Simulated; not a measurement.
Geometry relaxation, with input and output: PbS (part 3 of 3)

Continued. System: PbS (P2₁/m, 8 atoms in the cell). Method: DFT, PBE-D3(BJ), plane waves, PAW, no spin polarisation; cutoff 420 eV, 4×6×2 k-mesh, Fermi–Dirac smearing of 0.02 eV. The structure derives from a Materials Project entry.

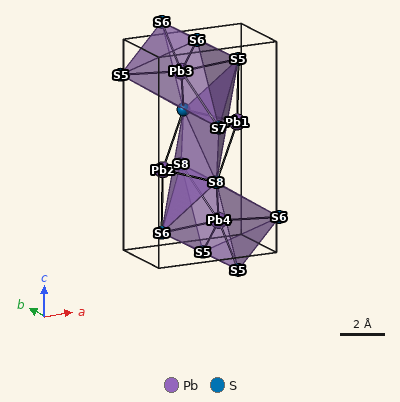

**Figure 1.** The geometry at step 7 of the log (polyhedral view of the cell of the calculation, seen slightly off an axis; polyhedra are completed across the faces of the cell; atoms are numbered from 1 in the order of the input).

## Output, continued
```
--- Per-component energies (eV) ---
  E_band       = -321.932138
  E_kinetic    = 1577.161574
  E_local      = -5606.179354  (includes V_loc(G=0)·N_el)
  E_nonlocal   = 1514.689885
  E_hartree    = 2211.014366
  E_xc         = -1272.027419
  E_vxc        = -879.497755  (∫ρ·V_xc dr)
  E_paw        = -44018.738937  (= ΣΔE_a)
  E_vpaw       = -1350.135599  (= ΣTr[D̂ρ^β])
  E_aug_tail   = 0.000196  (compensation charges beyond the density's cutoff)
  E_ewald      = -5643.487236
  E_disp       = -2.504557  (pairwise vdW)
  E_smearing   = -0.000000  (= −TS)
  E_closure    = 0.000000  (closes the sum)
  Σ components = -51240.071482   (vs F -51240.071482, Δ=0.00e0)
--- Forces (eV/Å), atoms counted from 1 ---
  atom   1  Pb     0.00271292     0.00000000    -0.00156913
  atom   2  Pb    -0.00271292    -0.00000000     0.00156913
  atom   3  Pb    -0.00102588     0.00000000    -0.00019688
  atom   4  Pb     0.00102588    -0.00000000     0.00019688
  atom   5  S     -0.00051429    -0.00000000    -0.00349846
  atom   6  S      0.00051429     0.00000000     0.00349846
  atom   7  S     -0.00164300    -0.00000000    -0.00179424
  atom   8  S      0.00164300     0.00000000     0.00179424
  max |Σ_I F_I| component: 2.17e-19 eV/Å
--- Stress (GPa, compression-positive) ---
        0.000117      -0.000000      -0.004000
       -0.000000       0.005126       0.000000
       -0.004000       0.000000      -0.001556
  P = ⅓ Tr σ = 0.0012 GPa (0.012 kbar)
--- Relaxed structure (11 steps of the walk, 11 accepted, 1 SCFs on fresh bases) ---
  F+E_penalty+E_count = -51240.07148158 eV   max|allowed force component| = 3.498e-3 eV/Å   (the final SCF, on the basis selected at the relaxed cell)
  cell:  # Å, volume = 231.8000 Å³
    - [5.861999502146611, 0.0, 0.3587113767996394]
    - [0.0, 4.001812441756541, 0.0]
    - [-0.016987813252172912, 0.0, 9.880187036038931]
  atoms:
    - { symbol: Pb, position: [0.7444945474603636, 0.25, 0.6125602289891552] }
    - { symbol: Pb, position: [0.25550545253963614, 0.7500000000000001, 0.387439771010845] }
    - { symbol: Pb, position: [0.2653135527970141, 0.25, 0.8955331228331347] }
    - { symbol: Pb, position: [0.7346864472029859, 0.7500000000000001, 0.10446687716686556] }
    - { symbol: S, position: [0.7559630435605149, 0.25, 0.9103965633060547] }
    - { symbol: S, position: [0.24403695643948514, 0.7500000000000001, 0.08960343669394576] }
    - { symbol: S, position: [0.43721541945833625, 0.7500000000000001, 0.6575330127211515] }
    - { symbol: S, position: [0.5627845805416639, 0.25, 0.34246698727884867] }
```

## Trajectory as extended XYZ (Å, eV, eV/Å), 12 frames, from step=1 to step=12
```
8
Lattice="5.9456 0.0000 0.0000 0.0000 4.0331 0.0000 -0.6622 0.0000 10.5394" Properties=species:S:1:pos:R:3:forces:R:3 step=1 energy=-51239.92917 pressure_GPa=-1.08
Pb    3.6897    1.0083    6.6684    0.0920   0.0000   0.0392
Pb    1.5938    3.0249    3.8711   -0.0920   0.0000  -0.0392
Pb    0.8714    1.0083    9.4512    0.0158   0.0000   0.0168
Pb    4.4120    3.0249    1.0882   -0.0158   0.0000  -0.0168
S     3.7731    1.0083    9.7457    0.0009   0.0000   0.0682
S     1.5104    3.0249    0.7937   -0.0009   0.0000  -0.0682
S     1.8482    3.0249    6.7851    0.0452   0.0000   0.1339
S     3.4353    1.0083    3.7544   -0.0452   0.0000  -0.1339
8
Lattice="5.8008 0.0000 0.0096 0.0000 3.9296 0.0000 -0.6290 0.0000 10.2677" Properties=species:S:1:pos:R:3:forces:R:3 step=2 energy=-51240.01011 pressure_GPa=-0.16
Pb    3.8001    0.9824    6.5039   -0.2025   0.0000   0.0003
Pb    1.3718    2.9472    3.7735    0.2025   0.0000  -0.0003
Pb    0.8704    0.9824    9.1171    0.0619   0.0000  -0.0330
Pb    4.3015    2.9472    1.1603   -0.0619   0.0000   0.0330
S     3.7150    0.9824    9.5355   -0.0521   0.0000  -0.2466
S     1.4568    2.9472    0.7419    0.0521   0.0000   0.2466
S     1.9171    2.9472    6.6944    0.1569   0.0000  -0.1318
S     3.2548    0.9824    3.5829   -0.1569   0.0000   0.1318
8
Lattice="5.8074 0.0000 0.0290 0.0000 3.9519 0.0000 -0.5953 0.0000 10.1851" Properties=species:S:1:pos:R:3:forces:R:3 step=3 energy=-51240.03870 pressure_GPa=0.20
Pb    3.8104    0.9880    6.4496    0.0306   0.0000  -0.0083
Pb    1.4017    2.9639    3.7645   -0.0306   0.0000   0.0083
Pb    0.9141    0.9880    9.0714    0.0145   0.0000  -0.0638
Pb    4.2980    2.9639    1.1427   -0.0145   0.0000   0.0638
S     3.7468    0.9880    9.4279    0.0076   0.0000  -0.0471
S     1.4653    2.9639    0.7862   -0.0076   0.0000   0.0471
S     1.9636    2.9639    6.6406    0.0054   0.0000   0.0103
S     3.2485    0.9880    3.5735   -0.0054   0.0000  -0.0103
8
Lattice="5.8077 0.0000 0.0898 0.0000 3.9647 0.0000 -0.4876 0.0000 10.0929" Properties=species:S:1:pos:R:3:forces:R:3 step=4 energy=-51240.04671 pressure_GPa=0.14
Pb    3.9202    0.9912    6.3857    0.0069   0.0000   0.0806
Pb    1.3999    2.9735    3.7970   -0.0069   0.0000  -0.0806
Pb    1.0383    0.9912    8.9902   -0.0175   0.0000   0.0419
Pb    4.2818    2.9735    1.1926    0.0175   0.0000  -0.0419
S     3.8633    0.9912    9.3803    0.0101   0.0000  -0.0703
S     1.4568    2.9735    0.8025   -0.0101   0.0000   0.0703
S     2.0748    2.9735    6.6259    0.0708   0.0000  -0.0142
S     3.2453    0.9912    3.5569   -0.0708   0.0000   0.0142
8
Lattice="5.8313 0.0000 0.1683 0.0000 3.9866 0.0000 -0.3511 0.0000 9.9680" Properties=species:S:1:pos:R:3:forces:R:3 step=5 energy=-51240.05923 pressure_GPa=-0.12
Pb    4.1111    0.9967    6.3139   -0.1045   0.0000   0.0288
Pb    1.3691    2.9900    3.8223    0.1045   0.0000  -0.0288
Pb    1.2030    0.9967    8.9093   -0.0171   0.0000   0.0305
Pb    4.2772    2.9900    1.2270    0.0171   0.0000  -0.0305
S     4.0281    0.9967    9.2880    0.0234   0.0000  -0.0159
S     1.4521    2.9900    0.8482   -0.0234   0.0000   0.0159
S     2.2785    2.9900    6.5890    0.0597   0.0000   0.0088
S     3.2017    0.9967    3.5473   -0.0597   0.0000  -0.0088
8
Lattice="5.8528 0.0000 0.2721 0.0000 4.0151 0.0000 -0.1695 0.0000 9.8302" Properties=species:S:1:pos:R:3:forces:R:3 step=6 energy=-51240.06475 pressure_GPa=0.03
Pb    4.2725    1.0038    6.2546   -0.0445   0.0000  -0.0210
Pb    1.4107    3.0113    3.8477    0.0445   0.0000   0.0210
Pb    1.4073    1.0038    8.8390   -0.0634   0.0000  -0.0086
Pb    4.2760    3.0113    1.2633    0.0634   0.0000   0.0086
S     4.2333    1.0038    9.1984    0.0717   0.0000  -0.0093
S     1.4500    3.0113    0.9039   -0.0717   0.0000   0.0093
S     2.4739    3.0113    6.5848   -0.0153   0.0000  -0.0690
S     3.2094    1.0038    3.5174    0.0153   0.0000   0.0690
8
Lattice="5.8647 0.0000 0.2828 0.0000 4.0151 0.0000 -0.1518 0.0000 9.8786" Properties=species:S:1:pos:R:3:forces:R:3 step=7 energy=-51240.06783 pressure_GPa=0.04
Pb    4.2552    1.0038    6.3026    0.0487   0.0000  -0.0133
Pb    1.4576    3.0113    3.8589   -0.0487   0.0000   0.0133
Pb    1.4224    1.0038    8.8945   -0.0584   0.0000  -0.0051
Pb    4.2905    3.0113    1.2670    0.0584   0.0000   0.0051
S     4.2633    1.0038    9.2490    0.0411   0.0000  -0.0100
S     1.4495    3.0113    0.9125   -0.0411   0.0000   0.0100
S     2.4543    3.0113    6.6013   -0.0095   0.0000   0.0417
S     3.2586    1.0038    3.5602    0.0095   0.0000  -0.0417
8
Lattice="5.8513 0.0000 0.3300 0.0000 3.9946 0.0000 -0.0668 0.0000 9.8885" Properties=species:S:1:pos:R:3:forces:R:3 step=8 energy=-51240.07064 pressure_GPa=0.03
Pb    4.3200    0.9986    6.3154   -0.0167   0.0000   0.0073
Pb    1.4646    2.9959    3.9031    0.0167   0.0000  -0.0073
Pb    1.4980    0.9986    8.9298   -0.0120   0.0000   0.0141
Pb    4.2866    2.9959    1.2887    0.0120   0.0000  -0.0141
S     4.3739    0.9986    9.2667   -0.0674   0.0000  -0.0208
S     1.4107    2.9959    0.9518    0.0674   0.0000   0.0208
S     2.5104    2.9959    6.6390    0.0165   0.0000   0.0030
S     3.2742    0.9986    3.5794   -0.0165   0.0000  -0.0030
8
Lattice="5.8596 0.0000 0.3515 0.0000 3.9993 0.0000 -0.0294 0.0000 9.8787" Properties=species:S:1:pos:R:3:forces:R:3 step=9 energy=-51240.07260 pressure_GPa=0.00
Pb    4.3460    0.9998    6.3150   -0.0034   0.0000   0.0016
Pb    1.4841    2.9994    3.9152    0.0034   0.0000  -0.0016
Pb    1.5226    0.9998    8.9346    0.0099   0.0000   0.0136
Pb    4.3076    2.9994    1.2956   -0.0099   0.0000  -0.0136
S     4.3985    0.9998    9.2613    0.0029   0.0000   0.0073
S     1.4316    2.9994    0.9689   -0.0029   0.0000  -0.0073
S     2.5423    2.9994    6.6479    0.0003   0.0000  -0.0027
S     3.2879    0.9998    3.5824   -0.0003   0.0000   0.0027
8
Lattice="5.8623 0.0000 0.3536 0.0000 4.0020 0.0000 -0.0261 0.0000 9.8879" Properties=species:S:1:pos:R:3:forces:R:3 step=10 energy=-51240.07261 pressure_GPa=-0.02
Pb    4.3479    1.0005    6.3233   -0.0045   0.0000  -0.0073
Pb    1.4883    3.0015    3.9182    0.0045   0.0000   0.0073
Pb    1.5304    1.0005    8.9507    0.0031   0.0000  -0.0109
Pb    4.3058    3.0015    1.2908   -0.0031   0.0000   0.0109
S     4.4068    1.0005    9.2693   -0.0015   0.0000   0.0043
S     1.4294    3.0015    0.9723    0.0015   0.0000  -0.0043
S     2.5449    3.0015    6.6540   -0.0028   0.0000   0.0064
S     3.2913    1.0005    3.5876    0.0028   0.0000  -0.0064
8
Lattice="5.8620 0.0000 0.3587 0.0000 4.0018 0.0000 -0.0170 0.0000 9.8802" Properties=species:S:1:pos:R:3:forces:R:3 step=11 energy=-51240.07269 pressure_GPa=0.00
Pb    4.3538    1.0005    6.3193    0.0026   0.0000  -0.0016
Pb    1.4912    3.0014    3.9196   -0.0026   0.0000   0.0016
Pb    1.5401    1.0005    8.9432   -0.0011   0.0000  -0.0001
Pb    4.3050    3.0014    1.2957    0.0011   0.0000   0.0001
S     4.4160    1.0005    9.2661   -0.0005   0.0000  -0.0034
S     1.4290    3.0014    0.9728    0.0005   0.0000   0.0034
S     2.5518    3.0014    6.6534   -0.0016   0.0000  -0.0019
S     3.2932    1.0005    3.5855    0.0016   0.0000   0.0019
8
Lattice="5.8620 0.0000 0.3587 0.0000 4.0018 0.0000 -0.0170 0.0000 9.8802" Properties=species:S:1:pos:R:3:forces:R:3 step=12 energy=-51240.07148 pressure_GPa=0.00
Pb    4.3538    1.0005    6.3193    0.0027   0.0000  -0.0016
Pb    1.4912    3.0014    3.9196   -0.0027   0.0000   0.0016
Pb    1.5401    1.0005    8.9432   -0.0010   0.0000  -0.0002
Pb    4.3050    3.0014    1.2957    0.0010   0.0000   0.0002
S     4.4160    1.0005    9.2661   -0.0005   0.0000  -0.0035
S     1.4290    3.0014    0.9728    0.0005   0.0000   0.0035
S     2.5518    3.0014    6.6534   -0.0016   0.0000  -0.0018
S     3.2932    1.0005    3.5855    0.0016   0.0000   0.0018
```

This output came from the following input.

## Input
```yaml
crystal:
  lattice:
    - [5.945641, 0.0, 0.0]
    - [0.0, 4.033142, 0.0]
    - [-0.662167, 0.0, 10.539446]
  atoms:
    - { symbol: Pb, position: [0.691035, 0.25, 0.632708] }
    - { symbol: Pb, position: [0.308965, 0.75, 0.367292] }
    - { symbol: Pb, position: [0.24644, 0.25, 0.896745] }
    - { symbol: Pb, position: [0.75356, 0.75, 0.103255] }
    - { symbol: S, position: [0.737576, 0.25, 0.924691] }
    - { symbol: S, position: [0.262424, 0.75, 0.075309] }
    - { symbol: S, position: [0.382545, 0.75, 0.64378] }
    - { symbol: S, position: [0.617455, 0.25, 0.35622] }
kpoints:
  mp_grid: { grid: [4, 6, 2] }
hamiltonian:
  xc: pbe
  dispersion: d3bj
scf:
  occupations: { method: fermi_dirac, width: 0.02 }
relax:
  f_tol: 0.005
  cell: {}
```

Launch command:
```bash
dft run input.yaml --threads 4 --pin off --max-ram 5529MiB --backend cpu --events-out ev --progress --plain --runs-dir out
```

## Summary

| quantity | value |
| --- | --- |
| outcome | converged |
| space group (tolerance 0.01 Å) | P2₁/m (11) |
| electrons treated | 80 |
| free energy | −51240.0715 eV |
| Fermi energy | 7.079 eV |
| pressure | 0.00 GPa |
| final volume | 231.80 Å³ |
| largest force (length of the vector) at the end | 0.004 eV/Å |
| final cell | a = 5.873 Å, b = 4.002 Å, c = 9.880 Å, α = 90.00°, β = 86.60°, γ = 90.00° |
| hardware | 4 threads of Arm Neoverse V2, 24 GiB of memory available, shared host |
| wall time | 38 s (CPU time 2.5 min) |
| peak memory | 0.74 GiB |

## Notes

Spin–orbit coupling is left out, which matters for Pb.
